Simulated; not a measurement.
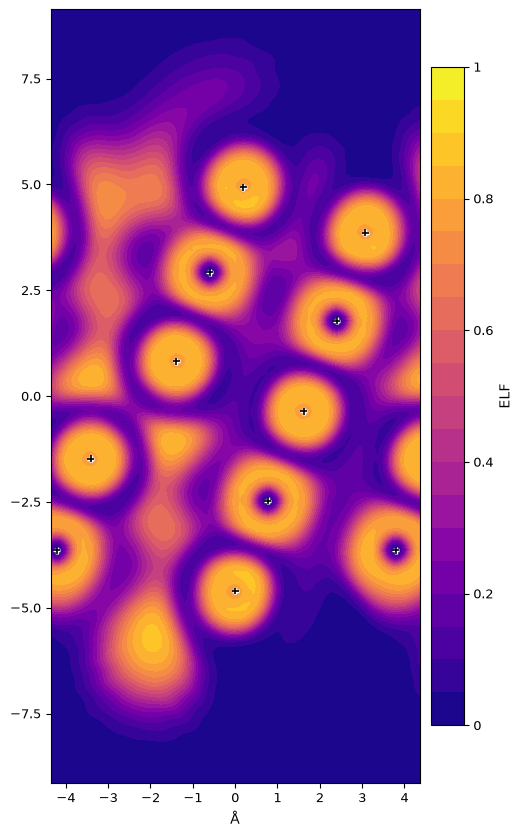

The electron localisation function on a plane through atoms (crosses mark nuclei in the plane).

Computed with an electronic-structure code, DFT PBE, spin-orbit coupling, plane waves, PAW.

Candidates:
A. TaRu, a = 3.06 Å, b = 3.06 Å, c = 3.42 Å, α = 90.00°, β = 90.00°, γ = 90.00°. Space group P4/mmm.
B. Hf₃N₂ (slab), a = 3.23 Å, b = 8.01 Å, c = 25.26 Å, α = 90.00°, β = 90.00°, γ = 90.00°. 

Which system is this?

Answer. Candidate B: Hf₃N₂ on the (100) plane of the calculation cell, a cut from vacuum to vacuum, which holds Hf and N. Hf–Hf (3.07 Å): the ELF is about 0.30 at the midpoint: no shared electron pair shows on this line. Hf–N (2.16 Å): the ELF peaks at about 0.80 in the valence shell of N, 0.6 Å from its nucleus, and is about 0.20 at the midpoint; no localised pair shows between them.

Timing: of two timed runs behind this (PBE single point with spin-orbit coupling), the shorter took 27 s of wall time and the longer 24 min, on 8 threads of Intel Xeon 6975P-C (Granite Rapids) or Intel Xeon at 2.6 GHz (Ice Lake). Shared hosts; development build.
